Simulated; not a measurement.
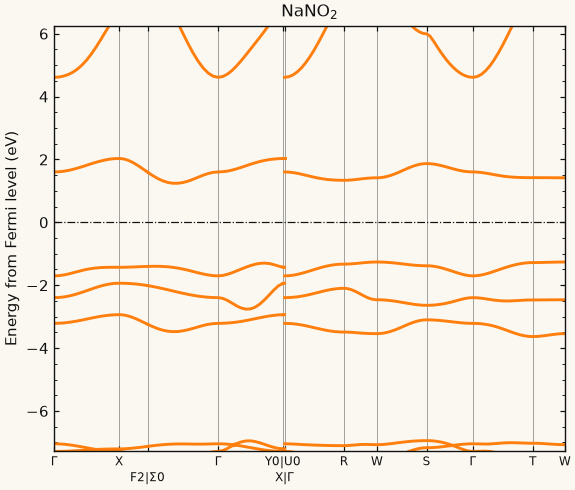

Band structure. Energies are counted from the Fermi level.

The input:

```
crystal:
  lattice:
    - [-1.8293640559, 2.7374116739, 2.8078876409]
    - [1.8293640559, -2.7374116739, 2.8078876409]
    - [1.8293640559, 2.7374116739, -2.8078876409]
  atoms:
    - { symbol: Na, position: [0.574211173, 0.574211173, 0.0] }
    - { symbol: "N", position: [0.112021445, 0.112021445, 0.0] }
    - { symbol: O, position: [0.1843792111, -0.010116309, 0.1944955201] }
    - { symbol: O, position: [0.7953881709, -0.010116309, 0.8055044799] }
basis:
  ecutwfc: 420
kpoints:
  mp_grid: { grid: [8, 8, 8] }
  band_path:
    path:
      - [[0.0, 0.0, 0.0], [0.5, 0.5, -0.5], [0.35611599, 0.64388401, -0.35611599]]
      - [[-0.35611599, 0.35611599, 0.35611599], [0.0, 0.0, 0.0], [0.48760785, -0.48760785, 0.48760785]]
      - [[0.51239215, 0.48760785, -0.48760785], [0.5, 0.5, -0.5]]
      - [[0.0, 0.0, 0.0], [0.0, 0.5, 0.0], [0.25, 0.25, 0.25], [0.5, 0.0, 0.0], [0.0, 0.0, 0.0], [0.0, 0.0, 0.5], [0.25, 0.25, 0.25]]
    npoints: 14
hamiltonian:
  xc: pbe
scf:
  occupations: { method: gaussian, width: 0.02 }
  n_extra_bands: 10
output:
  forces: true
  stress: true
  eigenvalues: true
  populations: true
  dos: { projected: true, de: 0.02, nscf_kmesh: { grid: [12, 12, 12] } }
  bader: true
  write_density: true
  write_potential: true
  elf: true
  volumetric_format: npy
```

Command:
```bash
dft run input.yaml --threads 1 --pin off --max-ram 2560MiB --backend cpu --events-out ev --progress --plain --runs-dir out
```

**Metal, semiconductor or insulator, and what is the gap?**

The bands leave a gap. The gap along this path is 2.50 eV and indirect, from the valence-band top at W to the conduction-band bottom between Σ0 and Γ; the smallest direct gap is 2.67 eV, at R.

**What are the direct gaps at R, Γ and T?**

The direct gaps are 2.67 eV at R, 3.31 eV at Γ and 2.70 eV at T.

**How much do the top valence band and the lowest conduction band disperse along the path?**

The top valence band spans 0.4 eV and the lowest conduction band 0.8 eV.

**How many bands meet at the valence-band top?**

The top valence level at W is a single band, not degenerate (spin aside).

The PBE single point behind this (4 atoms in its input) took 2.1 min on one thread of Intel Xeon Platinum 8259CL (Skylake/Cascade Lake). The host was shared, so the time is rough. The program was a development build.
